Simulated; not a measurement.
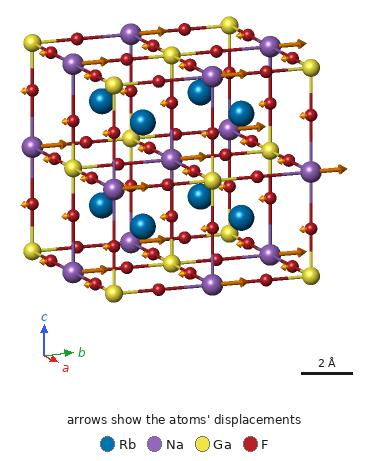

One vibrational mode of crystalline Rb2NaGaF6 at the zone centre. The orange arrows give the relative displacements of the atoms. Style: ball-and-stick. Shown: the conventional cell (4 times the calculation's cell), slightly off an axis. Lengths and directions refer to the drawn axes. Only the shorter bonds are drawn.

Method: DFT PBEsol, scalar-relativistic, plane waves, PAW.

The input:
```yaml
crystal:
  lattice:
    - [0.0, 4.2016761229, 4.2016761229]
    - [4.2016761229, 0.0, 4.2016761229]
    - [4.2016761229, 4.2016761229, 0.0]
  atoms:
    - { symbol: Rb, position: [0.75, 0.75, 0.75] }
    - { symbol: Rb, position: [0.25, 0.25, 0.25] }
    - { symbol: Na, position: [0.5, 0.5, 0.5] }
    - { symbol: Ga, position: [0.0, 0.0, 0.0] }
    - { symbol: F, position: [0.7726208875, 0.2273791125, 0.2273791125] }
    - { symbol: F, position: [0.2273791125, 0.2273791125, 0.7726208875] }
    - { symbol: F, position: [0.2273791125, 0.7726208875, 0.7726208875] }
    - { symbol: F, position: [0.2273791125, 0.7726208875, 0.2273791125] }
    - { symbol: F, position: [0.7726208875, 0.2273791125, 0.7726208875] }
    - { symbol: F, position: [0.7726208875, 0.7726208875, 0.2273791125] }
basis:
  ecutwfc: 420
kpoints:
  mp_grid: { grid: [6, 6, 6] }
hamiltonian:
  xc: pbesol
scf:
  occupations: { method: gaussian, width: 0.05 }
output:
  eigenvalues: true
phonons:
  method: fd
  supercell: [1, 1, 1]
  amplitude: 0.02
  eigenvectors: true
  dielectric: false
```

Command:
```bash
dft run input.yaml --threads 2 --pin off --max-ram 5120MiB --backend cpu --events-out ev --progress --plain --runs-dir out
```

Frequencies are those without the non-analytic (LO–TO) term.

**Describe the mode and give its frequency.**

This is the T₁u mode (triply degenerate; one member of the set is drawn) at 200 cm⁻¹, optical level 5 of 10, counted from below, infrared-active by symmetry. The Rb and Ga atoms hardly move; all motion is along b; the kinetic energy is shared as Na 82 %, F 18 %.

Cost: the PBEsol phonon run behind this took 2.9 min on 2 threads of Intel Xeon at 2.5 GHz (Skylake/Cascade Lake), with a peak memory of 0.71 GiB. The host was shared, and the program was a development build.
